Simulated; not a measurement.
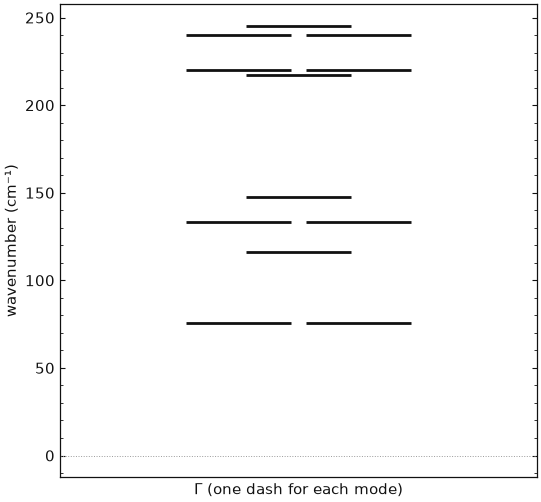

Plotted: zone-centre optical phonon frequencies (the three acoustic modes are left out).

Computed with an electronic-structure code: harmonic phonon frequencies at the zone centre with atoms at rest in the given cell, without the long-range term of polar modes, the three translations left out, imaginary frequencies are negative; plane waves with PAW datasets, Γ-centred k mesh. Level: PBEsol, no spin polarisation.

### For which of these solids was it computed?
A. Mg₃Sb₂, P-3m1 (No. 164), 25.8 Å³/atom
B. HfTe₂, P-3m1 (No. 164), 28.7 Å³/atom
C. Li₄HN, I4_1/a (No. 88), 9.5 Å³/atom
D. BN, P6_3/mmc (No. 194), 9.5 Å³/atom

A, Mg₃Sb₂: modes from 75.6 to 245.4 cm⁻¹. The others give: HfTe₂, modes from 103.0 to 182.2 cm⁻¹; Li₄HN, modes from 174.0 to 896.8 cm⁻¹; BN, modes from 33.4 to 1362.0 cm⁻¹.

For HfTe₂, limits of the calculation: metal sensitive to the k mesh.

For Mg₃Sb₂, limits of the calculation: a crossing between the sampled k points may be missed.

Run times: 4 timed runs behind this (PBEsol phonon) took 3.7 to 6.9 min of wall time each, on 1 to 4 threads of Arm Neoverse V1 or Arm Neoverse V2. The hosts were shared, so the times are rough. The program was a development build.
